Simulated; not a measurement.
# Run report: Ti₂₃O₃₀, geometry relaxation (part 1 of 4)

The run: geometry relaxation of Ti₂₃O₃₀ (defect cell, 53 atoms in the cell). Method and program: DFT PBE, scalar-relativistic, plane waves, PAW, spin-polarised.

The structure derives from a Materials Project entry.

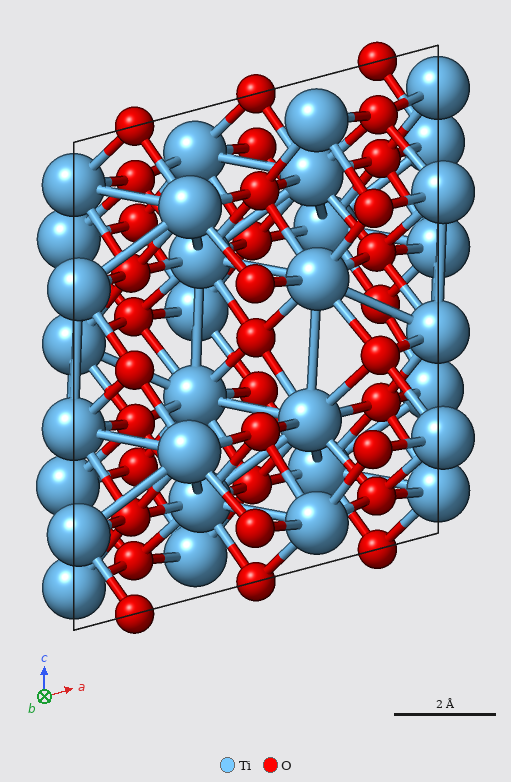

Fig. 1: The structure as given in the input (ball-and-stick view of the cell of the calculation, along the b axis). An atom can appear more than once, as a periodic image.

### Results in brief

- outcome: converged
- electrons treated: 456
- free energy: −74586.8782 eV
- Fermi energy: 14.489 eV
- net moment of the cell: 0.00 μB
- integrated absolute moment: 0.00 μB
- final volume: 544.43 Å³
- largest force (length of the vector) at the end: 0.051 eV/Å
- hardware: 8 threads of Arm Neoverse V2, 24 GiB of memory available, shared host
- wall time: 5.6 min (CPU time 43 min)
- peak memory: 4.8 GiB

The electronic state found may not be the lowest one. Notes on the run: a screening estimate came out negative during mixing; starting moments were lost or changed. The k-point mesh may be coarse for a cell of this size, so the results may not be converged.

### The input
```yaml
crystal:
  lattice:
    - [3.306168, -3.306168, -6.225856]
    - [-3.306168, 3.306168, -6.225856]
    - [6.612336, 6.612336, -4.150571]
  atoms:
    - { symbol: Ti, position: [0.666384, 0.058534, 0.912623] }
    - { symbol: Ti, position: [0.999718, 0.391867, 0.412623] }
    - { symbol: Ti, position: [0.999718, 0.391867, 0.912623] }
    - { symbol: Ti, position: [0.333051, 0.725201, 0.412623] }
    - { symbol: Ti, position: [0.333051, 0.725201, 0.912623] }
    - { symbol: Ti, position: [0.9834950007, 0.8107520502, 0.2985714798] }
    - { symbol: Ti, position: [0.986069, 0.811314, 0.803925] }
    - { symbol: Ti, position: [0.3168619798, 0.1481139492, 0.3028367389] }
    - { symbol: Ti, position: [0.319402, 0.144648, 0.803925] }
    - { symbol: Ti, position: [0.6479331136, 0.4830147266, 0.3019480036] }
    - { symbol: Ti, position: [0.652736, 0.477981, 0.803925] }
    - { symbol: Ti, position: [0.347264, 0.522019, 0.196075] }
    - { symbol: Ti, position: [0.347264, 0.522019, 0.696075] }
    - { symbol: Ti, position: [0.6751821509, 0.8502446025, 0.1956303427] }
    - { symbol: Ti, position: [0.6909675322, 0.8576883718, 0.6906416816] }
    - { symbol: Ti, position: [0.013397695, 0.19554289, 0.1928442497] }
    - { symbol: Ti, position: [0.013931, 0.188686, 0.696075] }
    - { symbol: Ti, position: [0.666949, 0.274799, 0.087377] }
    - { symbol: Ti, position: [0.6688246431, 0.2727924535, 0.5870987152] }
    - { symbol: Ti, position: [0.000282, 0.608133, 0.087377] }
    - { symbol: Ti, position: [0.000282, 0.608133, 0.587377] }
    - { symbol: Ti, position: [0.333616, 0.941466, 0.087377] }
    - { symbol: Ti, position: [0.3370915777, 0.9446638945, 0.5900801016] }
    - { symbol: O, position: [0.164336, 0.762457, 0.10981] }
    - { symbol: O, position: [0.164336, 0.762457, 0.60981] }
    - { symbol: O, position: [0.49767, 0.09579, 0.10981] }
    - { symbol: O, position: [0.497969533, 0.0943100312, 0.6109658936], spin: 0.5 }
    - { symbol: O, position: [0.831003, 0.429124, 0.10981] }
    - { symbol: O, position: [0.831003, 0.429124, 0.60981] }
    - { symbol: O, position: [0.8209003105, 0.0417233367, 0.2070883671], spin: 0.5 }
    - { symbol: O, position: [0.82321, 0.04283, 0.70094] }
    - { symbol: O, position: [0.156544, 0.376163, 0.20094] }
    - { symbol: O, position: [0.156544, 0.376163, 0.70094] }
    - { symbol: O, position: [0.489877, 0.709497, 0.20094] }
    - { symbol: O, position: [0.489877, 0.709497, 0.70094] }
    - { symbol: O, position: [0.512510642, 0.2842714407, 0.3051930004], spin: 0.5 }
    - { symbol: O, position: [0.510124, 0.290503, 0.79906] }
    - { symbol: O, position: [0.843456, 0.623837, 0.29906] }
    - { symbol: O, position: [0.843456, 0.623837, 0.79906] }
    - { symbol: O, position: [0.17679, 0.95717, 0.29906] }
    - { symbol: O, position: [0.17679, 0.95717, 0.79906] }
    - { symbol: O, position: [0.168997, 0.570876, 0.39019] }
    - { symbol: O, position: [0.168997, 0.570876, 0.89019] }
    - { symbol: O, position: [0.5067922584, 0.8997341679, 0.3895658092], spin: 0.5 }
    - { symbol: O, position: [0.50233, 0.90421, 0.89019] }
    - { symbol: O, position: [0.8416120766, 0.2379476762, 0.395878216], spin: 0.5 }
    - { symbol: O, position: [0.835664, 0.237543, 0.89019] }
    - { symbol: O, position: [0.5, 0.5, 0.0] }
    - { symbol: O, position: [0.5, 0.5, 0.5] }
    - { symbol: O, position: [0.833334, 0.833333, 0.0] }
    - { symbol: O, position: [0.8417844769, 0.8338576575, 0.5004929271], spin: 0.5 }
    - { symbol: O, position: [0.166666, 0.166667, 0.0] }
    - { symbol: O, position: [0.166666, 0.166667, 0.5] }
magnetization:
  spin_polarized: true
basis:
  ecutwfc: 420
  fft_grid_basis: typed
kpoints:
  mp_grid: { grid: [2, 2, 1] }
hamiltonian:
  xc: pbe
  pseudopotentials: { kind: paw }
scf:
  occupations: { method: gaussian, width: 0.05 }
output:
  forces: true
  stress: false
  eigenvalues: false
  bader: false
  write_density: false
  volumetric_format: npy
  populations: true
relax:
  adjacent_minimum: "off"
  max_steps: 30
  f_tol: 0.05
```

Run as:
```bash
dft run input.yaml --threads 8 --pin off --max-ram 16384MiB --backend cpu --events-out ev --progress --plain --runs-dir out
```

### Log
```
settings of this run that can trade accuracy for cost: output.eigenvalues: false. Do not mix this run's numbers with those of runs without the same settings; the input reference describes each key
Engine: dft, aarch64-unknown-linux-gnu
Pseudopotentials: kind: paw
Pseudopotential: Ti, paw, valence charge 12, recommended cutoff 420 eV (normal), Ti.paw
Pseudopotential: O, paw, valence charge 6, recommended cutoff 420 eV (normal), O.paw
Functional definition: PBE
  parameter kappa = 0.804
  parameter beta = 0.06672455060314922
  exchange = pbe_x(kappa = kappa, mu = beta*pi^2/3)
  correlation = pbe_c(beta = beta)
Crystal: 53 atoms, lattice volume = 544.426 Å³
Basis set: ecut = 420 eV, 10611 PW (Γ), exchange–correlation on 108×108×144 points (8 copies of the dense FFT grid, shifted against one another)
Bands: 283, of which v1, the nominal top of the filled ones, is band 228 counted from 1 (227 counted from 0)
Symmetry: 1 space group operations
Space group: P1 (ITA 1), of the structure as read, at distance tolerance 8.2e-5 Å
Magnetic group: BNS 1.1 (UNI 1), of the structure as read, at distance tolerance 8.2e-5 Å
k-points: 4
Non-local potential: Ti, projectors of the file, l = 0: 3, l = 1: 2, l = 2: 3, l = 3: 1
Non-local potential: O, projectors of the file, l = 0: 2, l = 1: 2, l = 2: 1
PAW form: soft (Blöchl's): semilocal exchange-correlation on the pseudo side does not see the compensation charge
PAW one-centre angular grid: Ti, 590 points (default); XC on 64 Gauss nodes
PAW one-centre angular grid: O, 110 points (default); XC on 64 Gauss nodes
Initial density: superposition of atomic densities (chi_scale 0.1, normalization cell, long waves kept (reshape's long-wave potential 0.37 eV rms))
Starting moments: Σ|m| = 3 μB on 6 of 53 sites
Initial wavefunctions: pseudopotential atomic-orbital guess
Functional: x = pbe(κ = 0.804, μ = 0.2195149727645171), c = pbe(β = 0.06672455060314922)
SCF iter   1: F=—  HF=-74596.436370 eV  |F-HF|=—  |Δ(HF+E_count)|=         —  Δρ=5.94e-2 (↑5.94e-2 ↓4.99e-2)  dr2=1.29e2  dr2_m=5.37e-1  M=0.678 μB ∫|m|=1.436 μB  β_m=0.30  ethr=3.10e-3  ⟨swp⟩=5.0  Hψ=8546  notcnv=0
Mixer restart at iter 1: flushing history
preconditioner: auto → Kerker (q_TF=auto, 2.649 Å⁻¹)  [metal: Δε(μ)=0.015 eV  Ē_g=9.042 eV  σ=0.050 eV  W_gap=0.17  n_scr=176 (ndim 8)  ℏωp=26.2 eV  f_vac=0.001  D(μ)=37.76/eV (n_scr^D=396)]
spin=Collinear: Kerker preconditioning applied to the charge; magnetization (m = ρ↑ − ρ↓) channel mixes plain (no charge-response kernel on spin).
SCF iter   2: F=—  HF=-74582.629155 eV  |F-HF|=—  |Δ(HF+E_count)|=    1.38e1  Δρ=2.87e-2 (↑2.87e-2 ↓2.40e-2)  dr2=2.27e1  dr2_m=3.63e-1  M=0.548 μB ∫|m|=1.113 μB  β_m=0.34  ethr=3.10e-3  ⟨swp⟩=3.0  Hψ=4346  notcnv=0  defer=327
SCF iter   3: F=—  HF=-74581.083131 eV  |F-HF|=—  |Δ(HF+E_count)|=    1.55e0  Δρ=1.96e-2 (↑1.78e-2 ↓1.96e-2)  dr2=2.05e1  dr2_m=2.27e-1  M=0.490 μB ∫|m|=0.817 μB  β_m=0.37  ethr=3.10e-3  ⟨swp⟩=2.0  Hψ=2787  notcnv=0  defer=358
SCF iter   4: F=—  HF=-74583.416336 eV  |F-HF|=—  |Δ(HF+E_count)|=    2.33e0  Δρ=1.42e-2 (↑1.06e-2 ↓1.42e-2)  dr2=5.73e0  dr2_m=1.01e-1  M=0.264 μB ∫|m|=0.553 μB  β_m=0.50  ethr=3.10e-3  ⟨swp⟩=2.0  Hψ=2398  notcnv=0  defer=358
SCF iter   5: F=—  HF=-74585.767272 eV  |F-HF|=—  |Δ(HF+E_count)|=    2.35e0  Δρ=1.03e-2 (↑9.77e-3 ↓1.03e-2)  dr2=4.28e0  dr2_m=1.88e-2  M=0.204 μB ∫|m|=0.354 μB  β_m=0.49  ethr=1.26e-3  ⟨swp⟩=2.1  Hψ=3550  notcnv=0  defer=356
SCF iter   6: F=—  HF=-74585.310171 eV  |F-HF|=—  |Δ(HF+E_count)|=   4.57e-1  Δρ=5.18e-3 (↑5.18e-3 ↓4.97e-3)  dr2=8.98e-1  dr2_m=9.53e-4  M=0.119 μB ∫|m|=0.187 μB  β_m=0.56  ethr=9.40e-4  ⟨swp⟩=2.1  Hψ=3278  notcnv=0  defer=348
SCF iter   7: F=—  HF=-74585.361397 eV  |F-HF|=—  |Δ(HF+E_count)|=         —  Δρ=4.54e-3 (↑4.35e-3 ↓4.54e-3)  dr2=8.78e-1  dr2_m=1.54e-3  M=0.178 μB ∫|m|=0.221 μB  β_m=0.56  ethr=1.97e-4  ⟨swp⟩=2.4  Hψ=2579  notcnv=0  defer=345
SCF iter   8: F=—  HF=-74585.448448 eV  |F-HF|=—  |Δ(HF+E_count)|=   8.71e-2  Δρ=3.63e-3 (↑3.59e-3 ↓3.63e-3)  dr2=5.62e-1  dr2_m=1.88e-3  M=0.206 μB ∫|m|=0.263 μB  β_m=0.48  ethr=1.92e-4  ⟨swp⟩=2.2  Hψ=2578  notcnv=0  defer=345
SCF iter   9: F=—  HF=-74585.441656 eV  |F-HF|=—  |Δ(HF+E_count)|=   6.79e-3  Δρ=1.76e-3 (↑1.55e-3 ↓1.76e-3)  dr2=1.32e-1  dr2_m=1.67e-3  M=0.237 μB ∫|m|=0.292 μB  β_m=0.57  ethr=1.23e-4  ⟨swp⟩=2.4  Hψ=2573  notcnv=0  defer=342
SCF iter  10: F=—  HF=-74585.482087 eV  |F-HF|=—  |Δ(HF+E_count)|=   4.04e-2  Δρ=2.05e-3 (↑1.82e-3 ↓2.05e-3)  dr2=1.59e-1  dr2_m=1.54e-3  M=0.311 μB ∫|m|=0.380 μB  β_m=0.47  ethr=2.89e-5  ⟨swp⟩=2.0  Hψ=2755  notcnv=0  defer=342
SCF iter  11: F=—  HF=-74585.487824 eV  |F-HF|=—  |Δ(HF+E_count)|=   5.74e-3  Δρ=8.72e-4 (↑7.12e-4 ↓8.72e-4)  dr2=2.26e-2  dr2_m=1.06e-3  M=0.360 μB ∫|m|=0.450 μB  β_m=0.61  ethr=2.89e-5  ⟨swp⟩=2.0  Hψ=2534  notcnv=0  defer=342
SCF iter  12: F=—  HF=-74585.491394 eV  |F-HF|=—  |Δ(HF+E_count)|=   3.57e-3  Δρ=8.37e-4 (↑6.92e-4 ↓8.37e-4)  dr2=2.46e-2  dr2_m=5.89e-4  M=0.422 μB ∫|m|=0.539 μB  β_m=0.61  ethr=4.97e-6  ⟨swp⟩=2.0  Hψ=3083  notcnv=0  defer=342
SCF iter  13: F=—  HF=-74585.491717 eV  |F-HF|=—  |Δ(HF+E_count)|=   3.23e-4  Δρ=4.08e-4 (↑3.61e-4 ↓4.08e-4)  dr2=3.44e-3  dr2_m=3.00e-4  M=0.469 μB ∫|m|=0.610 μB  β_m=0.63  ethr=4.97e-6  ⟨swp⟩=1.9  Hψ=2417  notcnv=0  defer=342
SCF iter  14: F=—  HF=-74585.492244 eV  |F-HF|=—  |Δ(HF+E_count)|=   5.27e-4  Δρ=3.36e-4 (↑2.87e-4 ↓3.36e-4)  dr2=2.53e-3  dr2_m=1.98e-4  M=0.493 μB ∫|m|=0.651 μB  β_m=0.66  ethr=7.54e-7  ⟨swp⟩=2.2  Hψ=3033  notcnv=0  defer=341
SCF iter  15: F=—  HF=-74585.492401 eV  |F-HF|=—  |Δ(HF+E_count)|=   1.57e-4  Δρ=2.37e-4 (↑2.35e-4 ↓2.37e-4)  dr2=1.28e-3  dr2_m=1.36e-4  M=0.529 μB ∫|m|=0.709 μB  β_m=0.67  ethr=5.54e-7  ⟨swp⟩=2.4  Hψ=3180  notcnv=0  defer=341
SCF iter  16: F=—  HF=-74585.492618 eV  |F-HF|=—  |Δ(HF+E_count)|=   2.17e-4  Δρ=2.69e-4 (↑2.18e-4 ↓2.69e-4)  dr2=1.59e-3  dr2_m=9.36e-5  M=0.551 μB ∫|m|=0.750 μB  β_m=0.59  ethr=2.80e-7  ⟨swp⟩=2.0  Hψ=3418  notcnv=0  defer=341
SCF iter  17: F=—  HF=-74585.492698 eV  |F-HF|=—  |Δ(HF+E_count)|=   8.00e-5  Δρ=1.65e-4 (↑1.65e-4 ↓1.48e-4)  dr2=3.61e-4  dr2_m=7.42e-5  M=0.571 μB ∫|m|=0.780 μB  β_m=0.65  ethr=2.80e-7  ⟨swp⟩=2.0  Hψ=2878  notcnv=0  defer=341
SCF iter  18: F=—  HF=-74585.492845 eV  |F-HF|=—  |Δ(HF+E_count)|=   1.47e-4  Δρ=1.40e-4 (↑1.40e-4 ↓1.40e-4)  dr2=4.11e-4  dr2_m=5.01e-5  M=0.591 μB ∫|m|=0.811 μB  β_m=0.68  ethr=7.93e-8  ⟨swp⟩=2.0  Hψ=3914  notcnv=0  defer=341
SCF iter  19: F=—  HF=-74585.492935 eV  |F-HF|=—  |Δ(HF+E_count)|=   9.05e-5  Δρ=1.44e-4 (↑1.13e-4 ↓1.44e-4)  dr2=4.18e-4  dr2_m=2.95e-5  M=0.607 μB ∫|m|=0.840 μB  β_m=0.60  ethr=7.93e-8  ⟨swp⟩=2.0  Hψ=4068  notcnv=0  defer=342
SCF iter  20: F=—  HF=-74585.492944 eV  |F-HF|=—  |Δ(HF+E_count)|=   8.54e-6  Δρ=8.32e-5 (↑8.32e-5 ↓7.96e-5)  dr2=1.45e-4  dr2_m=1.49e-5  M=0.616 μB ∫|m|=0.852 μB  β_m=0.60  ethr=7.93e-8  ⟨swp⟩=2.0  Hψ=2925  notcnv=0  defer=341
SCF iter  21: F=—  HF=-74585.492949 eV  |F-HF|=—  |Δ(HF+E_count)|=   5.00e-6  Δρ=5.00e-5 (↑4.42e-5 ↓5.00e-5)  dr2=2.24e-5  dr2_m=8.37e-6  M=0.619 μB ∫|m|=0.857 μB  β_m=0.76  ethr=3.17e-8  ⟨swp⟩=2.0  Hψ=2757  notcnv=0  defer=342
SCF iter  22: F=—  HF=-74585.492966 eV  |F-HF|=—  |Δ(HF+E_count)|=   1.70e-5  Δρ=4.51e-5 (↑4.51e-5 ↓3.62e-5)  dr2=3.55e-5  dr2_m=3.98e-6  M=0.621 μB ∫|m|=0.859 μB  β_m=0.86  ethr=4.91e-9  ⟨swp⟩=2.1  Hψ=3834  notcnv=0  defer=342
SCF iter  23: F=—  HF=-74585.492975 eV  |F-HF|=—  |Δ(HF+E_count)|=   9.66e-6  Δρ=4.59e-5 (↑3.99e-5 ↓4.59e-5)  dr2=6.48e-5  dr2_m=1.75e-6  M=0.624 μB ∫|m|=0.860 μB  β_m=0.72  ethr=4.91e-9  ⟨swp⟩=2.0  Hψ=3681  notcnv=0  defer=341
SCF iter  24: F=—  HF=-74585.492977 eV  |F-HF|=—  |Δ(HF+E_count)|=   1.62e-6  Δρ=3.42e-5 (↑2.62e-5 ↓3.42e-5)  dr2=3.23e-5  dr2_m=7.36e-7  M=0.625 μB ∫|m|=0.861 μB  β_m=0.59  ethr=4.91e-9  ⟨swp⟩=1.4  Hψ=5406  notcnv=0
SCF iter  25: F=—  HF=-74585.492976 eV  |F-HF|=—  |Δ(HF+E_count)|=   3.46e-7  Δρ=1.59e-5 (↑1.59e-5 ↓1.47e-5)  dr2=5.99e-6  dr2_m=4.38e-7  M=0.625 μB ∫|m|=0.861 μB  β_m=0.60  ethr=4.91e-9  ⟨swp⟩=2.2  Hψ=4125  notcnv=0
SCF iter  26: F=—  HF=-74585.492977 eV  |F-HF|=—  |Δ(HF+E_count)|=   6.95e-7  Δρ=1.31e-5 (↑1.17e-5 ↓1.31e-5)  dr2=3.92e-6  dr2_m=2.88e-7  M=0.626 μB ∫|m|=0.862 μB  β_m=0.59  ethr=1.31e-9  ⟨swp⟩=2.0  Hψ=4120  notcnv=0
SCF iter  27: F=-74585.492976 eV  HF=-74585.492977 eV  |F-HF|=1.67e-6  |Δ(HF+E_count)|=   2.96e-7  Δρ=1.01e-5 (↑7.62e-6 ↓1.01e-5)  dr2=2.21e-6  dr2_m=1.79e-7  M=0.626 μB ∫|m|=0.861 μB  ethr=8.60e-10  ⟨swp⟩=2.0  Hψ=4117  notcnv=0
SCF 1 converged in 27 iterations: F = -74585.492976 eV  dr2 = 2.21e-6
  greatest PAW one-centre occupation: 0.999 electrons in one spin orbital (limit 2), on the Ti atom at site 5 (counted from 0), in its partial waves of l = 0
relax step   1: F+E_penalty+E_count = -74585.49297576 eV  Δ(F+E_penalty+E_count) = +0.000e0 eV  max|allowed force component| = 2.146e0 eV/Å  Δτ_max = 0.0000 Å  (27 SCF iters, dr2 threshold 6.25e-5 eV, accepted)
Initial density: handed on by an earlier stage of this run
Starting moments: Σ|m| = 3 μB on 6 of 53 sites; this step starts from the density that it was given
Initial wavefunctions: those handed on with the density
iter 1 solved again at ethr=5.01e-4 eV; its pass at ethr=3.10e-3 eV (dr2=2.29e0 eV) is discarded
```
